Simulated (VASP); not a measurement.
System: wurtzite GaN, space group P6_3mc (No. 186), 4 atoms in the cell; a = 3.180 Å, c = 5.166 Å (hexagonal axes). Starting point: LDA, VASP PAW LDA potentials, release 64 (Ga_d_GW, N_GW), no spin polarisation, no spin-orbit coupling, 5×5×3 k mesh, 450 eV cutoff, Gaussian smearing of 0.01 eV (VASP 6.6.1). Many-body step: G0W0 with cutoff of the response function 120 eV, frequency points 64, empty bands 79 and GW iterations 1.

In LDA the smallest gap over these k points is 1.98 eV, with direct gaps of 1.98 eV at Γ, 3.89 eV at (0.00, 0.00, 0.33) and 4.16 eV at (0.20, 0.00, 0.00).

### What does G0W0 give?

Over the k points that were corrected, the smallest gap goes from 1.98 eV in LDA (direct at Γ) to 3.16 eV in G0W0 (direct at Γ), a change of +1.18 eV (+60 %). Counted from the valence top, the lowest empty level moves by +1.18 eV at Γ, +1.33 eV at (0.00, 0.00, 0.33) and +1.33 eV at (0.20, 0.00, 0.00); over the 10 points that were corrected the shifts run from +1.01 to +1.51 eV: a spread of 0.50 eV on a mean of 1.26 eV, so one scissor shift doesn't describe this level. The top filled level also moves against the valence top, by −0.22 eV at (0.40, 0.20, 0.00). Down to 4.5 eV under the top, the filled levels drop by about 0.08 eV more for each eV of depth, so the valence band is stretched by about 8 %.

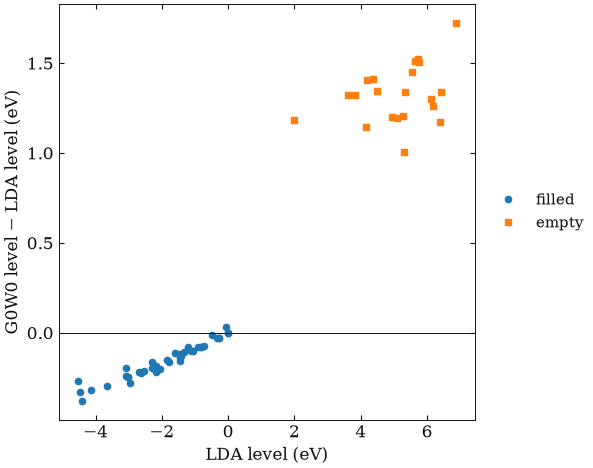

Change of each level from LDA to G0W0 against its LDA energy, both sets counted from their own valence top.

| k point | LDA direct gap (eV) | G0W0 direct gap (eV) |
| --- | --- | --- |
| Γ | 1.98 | 3.17 |
| (0.00, 0.00, 0.33) | 3.89 | 5.25 |
| (0.20, 0.00, 0.00) | 4.16 | 5.52 |

The k mesh is coarse (spacing up to 0.46 Å⁻¹), so the values aren't converged. Bands, screening cutoff and mesh are small and nothing is extrapolated, so the quasiparticle values aren't converged.

The VASP run behind this (4 atoms in its input) took 3 min of wall time on one MPI rank of Intel Xeon 6975P-C (Granite Rapids). Launch command: `mpirun -np 1 vasp_std > vasp.out`. The host was shared with other jobs.
